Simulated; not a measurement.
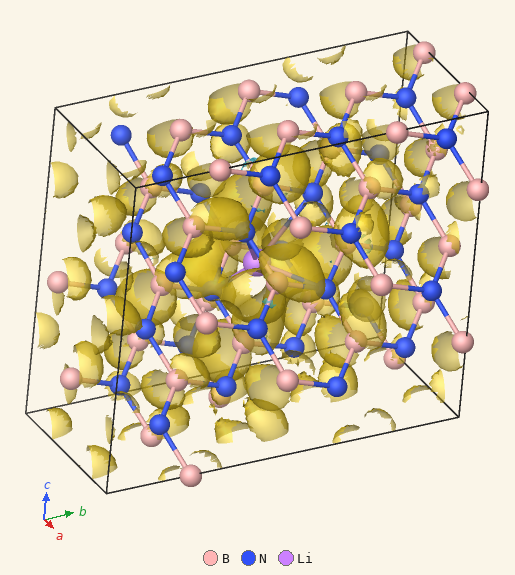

*Interstitial Li in BN (64-site supercell, charge +1 at the neutral defect's positions). Change of density from the neutral defect, for each electron removed, positive where density is lost: yellow surfaces at +0.004 and cyan ones at −0.004 1/Å³, in the supercell (defect at the centre) seen slightly off an axis (the regions close to the nuclei are left out). Cores are masked to 0.7 Å (B), 0.6 Å (N) and 0.8 Å (Li).*

Host space group R3m; k mesh 3×3×3, Gaussian smearing of 0.05 eV; spin-polarised; the charge is compensated by a uniform background, with no correction for the cell's size. The host cell comes from a database of computed structures, not from a measurement. Periodic copies of the defect are only 8.9 Å apart, so its states may overlap. The defect started at one place with small seeded moments; other sites and spin states weren't tried.

All numbers below come from DFT PBE, scalar-relativistic, plane waves, PAW.

In a PAW calculation such maps are meaningful between the atoms, not at the nuclei.

Where does the charge come from or go?

Answer. The map is the change of the whole density, so it holds the host's screening as well as the carrier: about 15 % of it stands above the even share that like atoms far from the site hold, and about 20 % lies on the eleven atoms within 2.5 Å of the site, out of 65.
- Shares are sums over atomic cells sized by the Bader volumes.
- The moment goes from 0.1 to 0.0 μB.
- The neutral cell has no gap at its Fermi level: its highest electrons sit in a partly filled band, so moments needn't be whole; PBE's narrow gaps, its spreading of carriers and the small cell can add to this.

Time and hardware: 4 timed runs behind this (inputs of 64 to 65 atoms) took 17 s to 16 min of wall time each, on 4 threads of Intel Xeon at 2.7 GHz. Launch command: `dft run input.yaml --threads 4 --pin off --max-ram 10240MiB --backend cpu --events-out ev --progress --plain --runs-dir out`. The machines were shared, so the times are rough. The program was a development build.
